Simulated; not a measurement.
A structure file:

```xyz
2
Lattice="2.8653 0.0000 0.0000 0.0000 2.8653 0.0000 0.0000 0.0000 2.8653" Properties=species:S:1:pos:R:3 pbc="T T T"
Al    0.0000    0.0000    0.0000
Cu    1.4327    1.4327    1.4327
```

> Before looking at a picture, describe the arrangement of atoms.

Chemical formula AlCu. The structure has Pm-3m (No. 221) symmetry and a primitive cubic lattice. Prototype: caesium chloride (CsCl, B2) type. One cell contains 1 Al, 1 Cu, 2 atoms in all. Al is coordinated by eight Cu in a cubic arrangement at 2.48 Å. Cu is coordinated by eight Al in a cubic arrangement at 2.48 Å. Some metal-metal contacts may not be counted. The bonds build a three-dimensional framework.

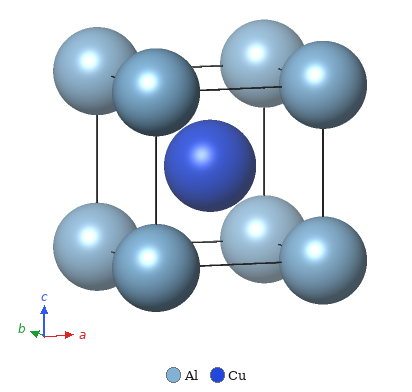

The structure above is drawn in spheres-only style and viewed slightly off an axis. One conventional unit cell is framed, with atoms on its boundary repeated.

Origin of the cell: a structure listed in the Materials Project. The cell was then strained or its atoms displaced on purpose. The program was used for an electronic-structure calculation on it.

At this level of theory the cell isn't at rest (compressed, at 16 GPa), so its distances can differ from those at equilibrium, the more so the softer the solid.

Cost: the r2SCAN single point behind this (2 atoms in its input) needed 5.2 s of wall time on one thread of Arm Neoverse V2, with a peak memory of 0.39 GiB. The command was `dft run input.yaml --threads 1 --pin off --max-ram 2560MiB --backend cpu --events-out ev --progress --plain --runs-dir out`. The host was shared with other jobs. The program was a development build.
